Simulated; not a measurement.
A series of calculations on ZrS$_{2}$ and related structures

## 1. Relaxation

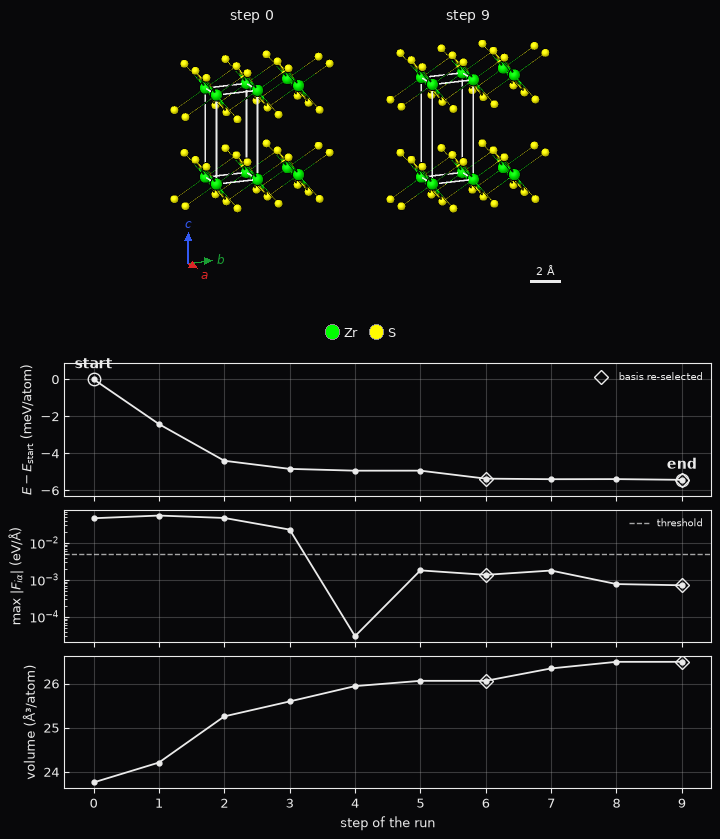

First and last geometry of a relaxation of solid ZrS$_{2}$ (set up in P-3m1), with the history of the run. The picture is a ball-and-stick view of the cell of the calculation, repeated 1 × 2 × 1 with one cell outlined, seen slightly off an axis.

Theory: DFT PBE, scalar-relativistic, plane waves, PAW. Set-up: plane-wave cutoff 420 eV; k-point mesh 12 × 12 × 6; occupations gaussian; smearing width 0.02 eV; no spin polarisation; cell and atoms relaxed; force threshold 0.005 eV/Å; at most 80 steps.

> What do the curves and the structures tell?

It converged. The largest moves relative to the cell, 0.16 Å, are those of S atoms. Zr stays in place. The drawn cell changes as follows: a = b 3.691 → 3.685 Å (−0.2 %), c 6.041 → 6.758 Å (+11.9 %); the volume changes by +11.5 %. The space group stays P-3m1 (No. 164). Over 7 accepted moves (9 points after the start) the energy falls by 5.4 meV per atom. Largest force component: 0.046 eV/Å at the start, 0.00071 eV/Å at the end. The pressure goes from 0.47 to 0.00 GPa. The SCF was repeated twice at an unchanged geometry on a basis and grid sized afresh for the cell, which shifted the energy by 0.4 meV per atom at most.

Limits of the set-up: without a dispersion correction the spacing of layers or molecules that only dispersion holds together is unreliable.

## 2. Relaxation

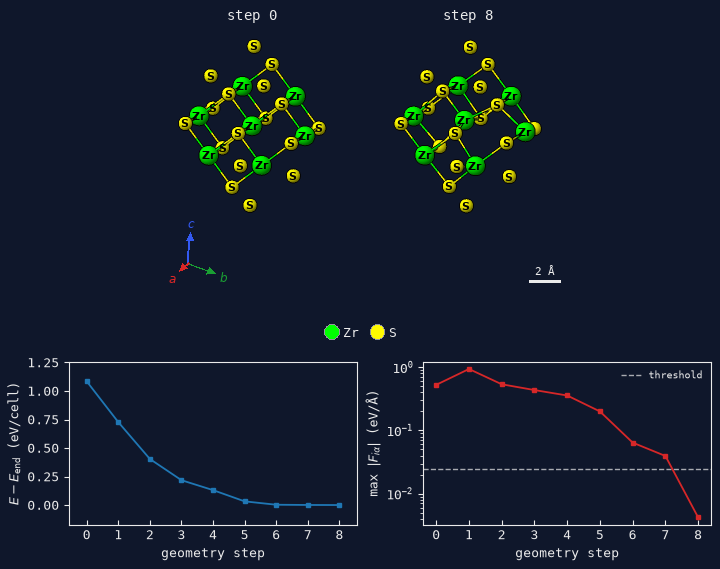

First and last geometry of a relaxation of a defect cell of composition Zr$_{16}$S$_{31}$, with the history of the run. A ball-and-stick model of the atoms within 5.8 Å of the atom that moves most (axes of the cell of the calculation (origin shifted)), seen slightly off an axis.

Case: S vacancy (site d), charge +0, atoms relaxed at the host's cell.

All numbers below come from DFT PBE, scalar-relativistic, plane waves, PAW. Settings: plane-wave cutoff 420 eV; k-point mesh 2 × 2 × 2; occupations gaussian; smearing width 0.01 eV; mesh shifted by (0.5, 0.5, 0.5); no spin polarisation; atoms relaxed in a fixed cell; force threshold 0.025 eV/Å; at most 45 steps.

Read the history and describe the run.

Answer. It converged. The largest move is that of a Zr atom, 0.43 Å along [0 −1 1]. By element the largest moves are Zr 0.43 Å, S 0.23 Å. The cell doesn't change. Near-neighbour distances that change, for instance: S–Zr 2.574 → 2.377 Å, S–Zr 2.574 → 2.675 Å, S–Zr 2.574 → 2.520 Å, S–Zr 2.574 → 2.613 Å. Bond angles that change, for instance: Zr–S–Zr 91.4° → 112.4°, S–Zr–S 180.0° → 160.1°, S–Zr–S 91.4° → 102.9°. Over 8 geometry steps the energy falls by 1.084 eV per cell of the calculation. Largest force component: 0.53 eV/Å at the start, 0.0042 eV/Å at the end.

## 3. Series

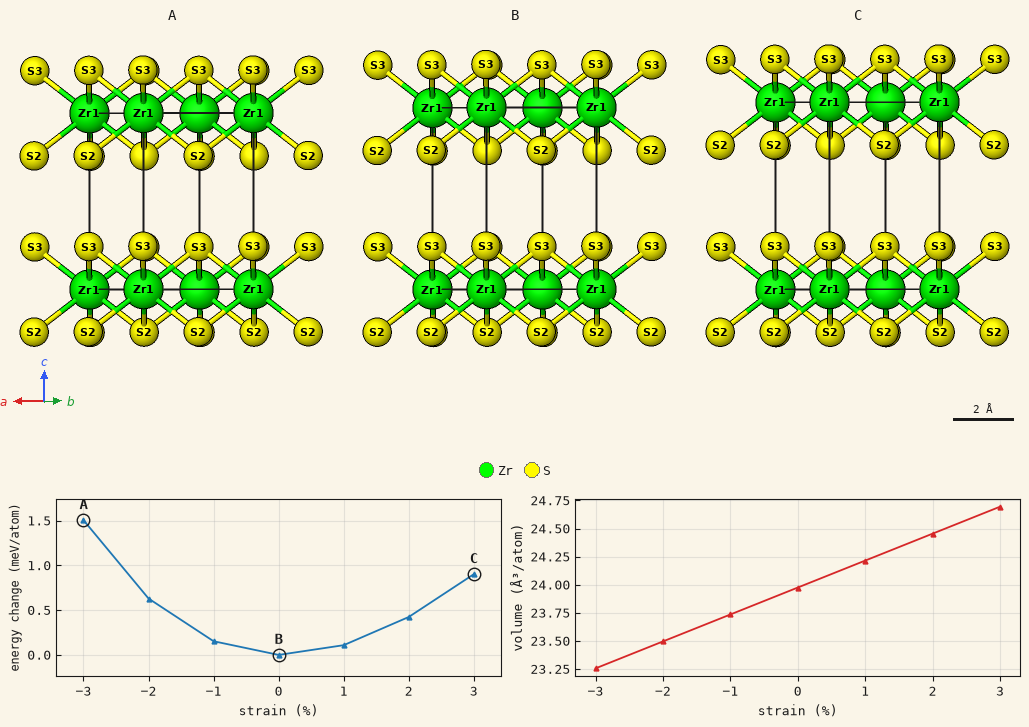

Members of a series of calculations on a crystal of ZrS2 (set up in P-3m1), marked on the first curve. Style: ball-and-stick. Shown: the cell of the calculation, from a free direction.

These are results of DFT r2SCAN, scalar-relativistic, plane waves, PAW, not measurements. Settings: plane-wave cutoff 500 eV; k-point mesh 12 × 12 × 6; occupations gaussian; smearing width 0.02 eV; no spin polarisation.

Which kind of strain is it, and how does the structure respond?

Answer. Strain along c alone, the other axes held, atoms relaxed. A (strain −3.0 %): energy change 1.5 meV/atom, volume 23.26 Å³ per atom. B (strain 0.0 %): energy change 0.0 meV/atom, volume 23.98 Å³ per atom. C (strain 3.0 %): energy change 0.9 meV/atom, volume 24.69 Å³ per atom. The rest compares A with C. Cell: a = b unchanged at 3.691 Å, c 5.913 → 6.279 Å (+6.2 %). Volume +6.2 %. 

Limits of the set-up: without a dispersion correction the spacing of layers or molecules that only dispersion holds together is unreliable.

Wall time of the runs with 3 atoms in the input, where recorded: r2SCAN single point, 6.3 s on one thread of Intel Xeon 6975P-C (Granite Rapids); PBE cell relaxation, 7.7 s on 4 threads of Intel Xeon 6975P-C (Granite Rapids); r2SCAN relaxation (6 runs), 52 to 54 s each on one thread of Arm Neoverse V1. Launch command of the longest: `dft run input.yaml --threads 1 --pin off --max-ram 2560MiB --backend cpu --events-out ev --progress --plain --runs-dir out`. Each time covers all that its run computed. The machines were shared, and the program was a development build.
